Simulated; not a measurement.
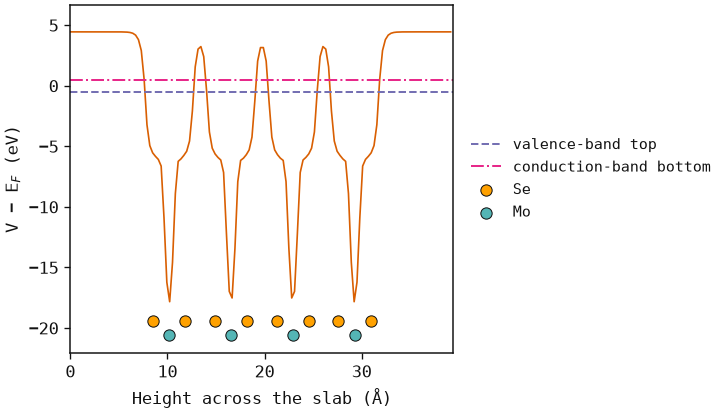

Plane-averaged electrostatic potential energy of an electron across the slab; circles at the bottom mark the heights of the atoms (positions after relaxation).

Structure: a (001) slab cut from MoSe$_{2}$ (P6_3/mmc), ended by Se planes, 12 atoms in the cell.

DFT PBE+D3(BJ), scalar-relativistic, plane waves, PAW, no spin polarisation, 9×9×1 k mesh, 420 eV cutoff, Gaussian smearing of 0.05 eV.

What are the ionisation potential and the electron affinity of the slab?

Answer. From the vacuum level at the right face the ionisation potential is 4.92 eV and the electron affinity 3.97 eV; the left face gives the same. The slab's gap, their difference before rounding, is 0.96 eV. The two vacuum levels agree, so the slab has no net dipole along its normal.

How thick are slab and vacuum?

Answer. The outermost atoms are 22.4 Å apart, which leaves 17.0 Å of vacuum in a cell 39.4 Å high.

Run time: a run of the PBE+D3(BJ) relaxation behind this (12 atoms in its input) needed 23 s on 4 threads of Intel Xeon 6975P-C (Granite Rapids), with a peak memory of 1.3 GiB. The host was shared, and the program was a development build.
